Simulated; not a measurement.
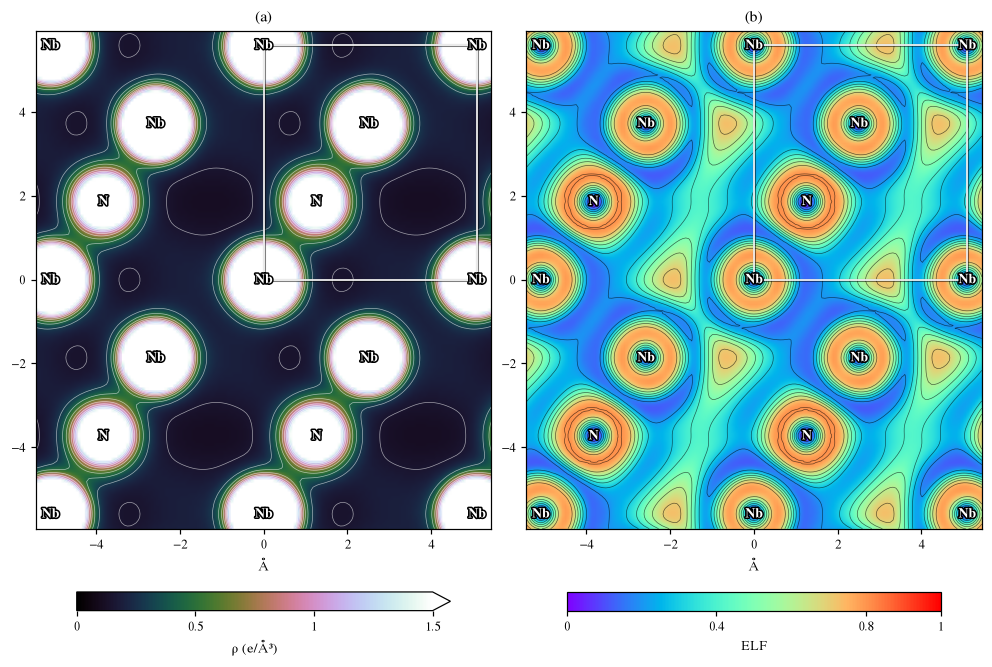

Figure. Nb2N. (a) valence electron density; (b) ELF on the (110) plane of the conventional cell.

Space group P-3m1; a structure from a database of computed crystals, not necessarily the ambient phase; not relaxed (largest force 0.6 eV/Å); computed pressure about −21 GPa in this cell; computed without spin polarisation.

Theory: DFT PBE, scalar-relativistic, plane waves, PAW.

Core electrons are frozen (PAW), and the valence fields are smoothed inside the atomic spheres.

```
Nb N
1.0
     3.22890    0.00000    0.00000
    -1.61445    2.79631    0.00000
     0.00000    0.00000    5.08820
Nb N
2 1
Direct
  0.66667 0.33333 0.25337
  0.33333 0.66667 0.74663
  0.00000 0.00000 0.50000
```

What do the fields say about this system?

Answer.
- The plane passes through Nb and N nuclei.
- Nb–N (2.25 Å): ρ is about 0.51 e/Å³ halfway; the ELF peaks at about 0.80 in the valence shell of N, 0.6 Å from its nucleus, and drops to about 0.15 between the two atoms (no shared electron pair shows on this line).
- Between the atoms the lowest density in this plane is 0.11 e/Å³.
- The ELF has a maximum of about 0.75 in the space between the atoms, 1.9 Å from four Nb atoms, on no atom or two-centre bond.
- The features right at Nb lie inside the PAW spheres, where the map follows smoothed inner orbitals and isn't to be read closely.

Cost: the PBE single point behind this (3 atoms in its input) took 6.2 s of wall time on 2 threads of Intel Xeon Platinum 8259CL (Skylake/Cascade Lake), with a peak memory of 0.53 GiB. Launch command: `dft run input.yaml --threads 2 --pin off --max-ram 4096MiB --backend cpu --events-out ev --progress --plain --runs-dir out`. The host was shared, and the program was a development build.
